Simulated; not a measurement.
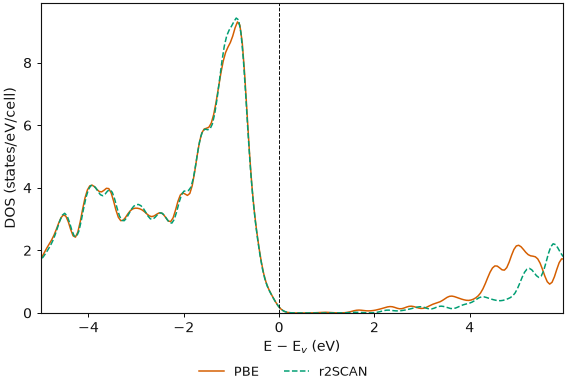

Total densities of states of SnO₂, space group Pnnm (No. 58), 6 atoms in the cell, uniaxial (y) strain +1.6%, by two methods on the same cell. The curves are built from the levels of the k mesh with Gaussians 0.3 eV wide, which also blur the band edges. Each is counted from its own valence-band top.

What changes from one method to the other?

Answer. PBE gives a gap of 0.95 eV and r2SCAN gives a gap of 1.61 eV.

Settings. PBE: DFT, PBE, plane waves, PAW, no spin polarisation, 6×6×8 k mesh, 420 eV cutoff, Fermi-Dirac smearing of 0.02 eV. r2SCAN: DFT, r2SCAN, plane waves, PAW, no spin polarisation, 6×6×8 k mesh, 500 eV cutoff.

Cost: of two timed runs behind this (inputs of 6 atoms), the shorter took 4.7 s of wall time and the longer 11 s, on 4 threads of Intel Xeon Platinum 8259CL (Skylake/Cascade Lake). The hosts were shared, and the program was a development build.
